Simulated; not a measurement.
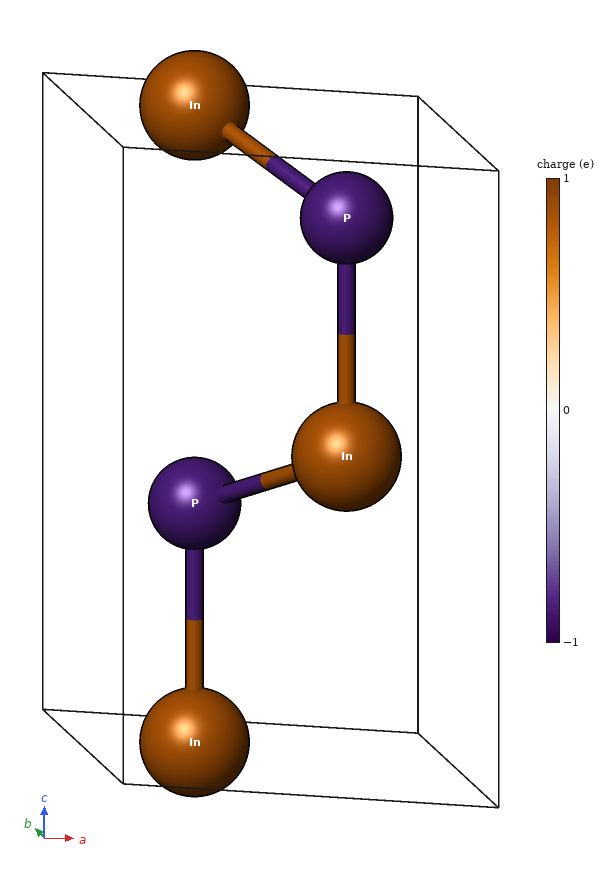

Drawn in the ball-and-stick manner and seen slightly off an axis. The parallelepiped is the simulation cell. The atoms of this InP cell are coloured by their Bader charge.

Results below were computed with DFT PBEsol, scalar-relativistic, plane waves, PAW; the settings were an energy cutoff of 420 eV, k-point mesh 12×12×6, Gaussian smearing of 0.02 eV, no spin polarisation.

Question: Which way does the charge move?

Answer: Most positive: In; most negative: P. Charges: about In +0.8 e; P -0.8 e.

It derives from a structure listed in the Materials Project. Earlier steps of the study may have refined or changed the cell and positions. A calculation with the program used it as input.

Timing: the PBEsol single point behind this (4 atoms in its input) needed 2.2 min of wall time on one thread of Arm Neoverse V1, with a peak memory of 0.57 GiB. The host was shared, so the time is rough. The program was a development build.
